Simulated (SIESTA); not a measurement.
**A series of single points on In₃SbTe₂**

System: In₃SbTe₂ (P-3m1, 6 atoms in the cell).
Method: Kohn-Sham DFT of a periodic cell, PBEsol, PseudoDojo 0.4 standard, converted to PSML, no spin polarisation (SIESTA 5.4.2).

The 7 runs differ only in the geometry, by an even scaling of the cell at fixed fractional positions. The structure derives from a Materials Project entry.

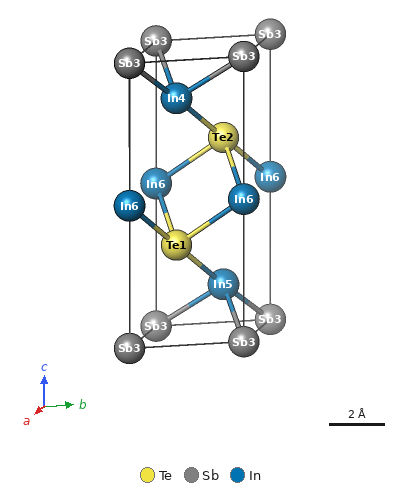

Figure 1. The structure of run 4 (ball-and-stick view of the cell of the calculation, seen slightly off an axis; atoms are numbered from 1 in the order of the input). An atom can appear more than once, as a periodic image.

### Input of run 4
```
SystemName                      In3SbTe2
SystemLabel                     In3SbTe2
NumberOfSpecies                 3
NumberOfAtoms                   6
%block ChemicalSpeciesLabel
  1  52 Te
  2  51 Sb
  3  49 In
%endblock ChemicalSpeciesLabel

LatticeConstant                 1.0 Ang
%block LatticeVectors
     4.4280963236     0.0000000000     0.0000000000
    -2.2140481618     3.8348439066     0.0000000000
     0.0000000000     0.0000000000    10.7564470000
%endblock LatticeVectors
AtomicCoordinatesFormat         Fractional
%block AtomicCoordinatesAndAtomicSpecies
     0.6666666667     0.3333333333     0.3283140000  1  Te
     0.3333333333     0.6666666667     0.6716860000  1  Te
     0.0000000000     0.0000000000     0.0000000000  2  Sb
     0.6666666667     0.3333333333     0.8430740000  3  In
     0.3333333333     0.6666666667     0.1569260000  3  In
     0.0000000000     0.0000000000     0.5000000000  3  In
%endblock AtomicCoordinatesAndAtomicSpecies

%block kgrid.MonkhorstPack
    7   0   0  0.0
    0   7   0  0.0
    0   0   3  0.0
%endblock kgrid.MonkhorstPack
XC.Functional                   GGA
XC.Authors                      PBEsol
PAO.BasisSize                   DZP
PAO.EnergyShift                 0.003 Ry
Mesh.Cutoff                     500 Ry
OccupationFunction              FD
ElectronicTemperature           0.05 eV
MaxSCFIterations                120
SCF.MustConverge                false
SCF.Mixer.Method                Pulay
SCF.Mixer.Weight                0.25
SCF.Mixer.History               8
SCF.DM.Tolerance                5.0e-05
SCF.H.Tolerance                 1.0e-03 eV
WriteForces                     true
Charge.Mulliken                 end
Charge.Hirshfeld                end
Charge.Voronoi                  end
SaveRho                         true
SaveElectrostaticPotential      true
%block PAO.Basis
  Te 4
  n=5 0 2
    5.613 0.000
  n=5 1 2
    7.253 0.000
  n=4 2 2
    3.260 0.000
  n=5 2 1
    7.253
  Sb 4
  n=5 0 2
    5.972 0.000
  n=5 1 2
    7.842 0.000
  n=4 2 2
    3.490 0.000
  n=5 2 1
    7.842
  In 4
  n=5 0 2
    6.955 0.000
  n=5 1 2
    9.500 0.000
  n=4 2 2
    4.114 0.000
  n=5 2 1
    9.500
%endblock PAO.Basis
```

Command:
```bash
siesta In3SbTe2.fdf > In3SbTe2.out 2>&1
```

Run 3 has the same physical settings and fractional positions; its lattice vectors (Å) are:
```
   4.398377    0.000000    0.000000
  -2.199188    3.809106    0.000000
   0.000000    0.000000   10.684254
```

### Results, with one run withheld

```tsv
run	volume per atom (Å³)	free energy per atom, from the lowest run given (meV)	pressure (GPa)
1	28.616	0.00	0.45
2	29.225	0.29	−0.56
3	29.834	?	?
4	30.443	11.49	−2.29
5	31.051	21.60	−3.00
6	31.660	34.15	−3.60
7	32.269	48.97	−4.17
```

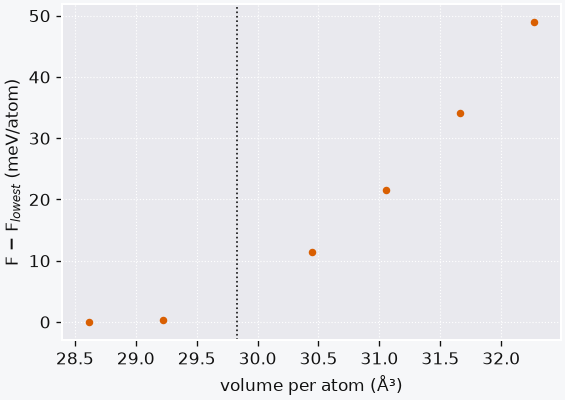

Figure 2. Free energy per atom of the runs given; the dotted line marks run 3.

Fit the runs given and predict run 3.

A cubic polynomial in V^(−2/3) (the Birch–Murnaghan form), fitted to the 6 runs given, misses them by at most 0.03 meV per atom. With x = V^(−2/3) − 0.10244 Å⁻², it reads F = 12.328 − 6590.2 x + 8.3827e+05 x² + 4.559e+06 x³ (meV per atom). At run 3 it gives 4.27 meV per atom, and the run itself gives 4.21. The slope of the fit gives a pressure −dF/dV of −1.49 GPa there, and the run prints −1.47 GPa. The fit has its minimum at 28.873 Å³ per atom, where V d²F/dV² gives 49.6 GPa. Cell shape and fractional positions are held, so this is the stiffness under even scaling; the relaxed bulk modulus wasn't computed.

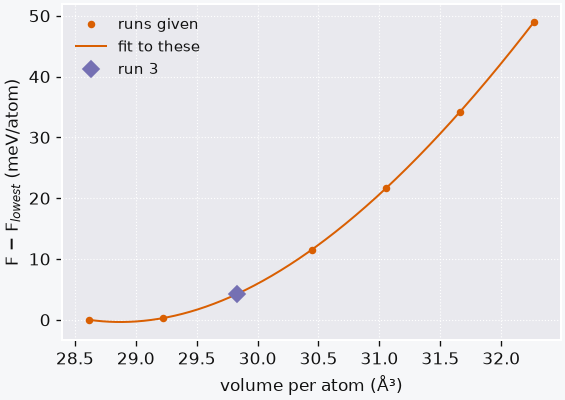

Figure 3. The fit and the withheld run.

### Some lines of the output (run 3)
```
[...]
outcell: Cell volume (Ang**3)        :    179.0027
stepf: Fermi-Dirac step function
siesta: Etot    =    -13578.034836
siesta: FreeEng =    -13578.050942
        iscf     Eharris(eV)        E_KS(eV)     FreeEng(eV)     dDmax    Ef(eV) dHmax(eV)
siesta: E_KS(eV) =           -13578.7181
siesta: E_KS - E_eggbox =    -13578.7181
siesta: Etot    =    -13578.718072
siesta: FreeEng =    -13578.738232
siesta:         Fermi =      -4.406712
siesta: Cell volume =        179.002736 Ang**3
    Orbital volume contribution        =           8.817917 eV
```

Notes: Points of doubt noted for this run: mulliken charges of long orbitals. With a small basis of atomic orbitals these values can differ much from converged plane-wave results.

Time and hardware: 7 timed runs behind this (PBEsol single point; inputs of 6 atoms) took 2.3 to 2.7 min of wall time each (median 2.5 min), on one thread of Arm Neoverse V1. The hosts were shared with other jobs, which can slow a run.
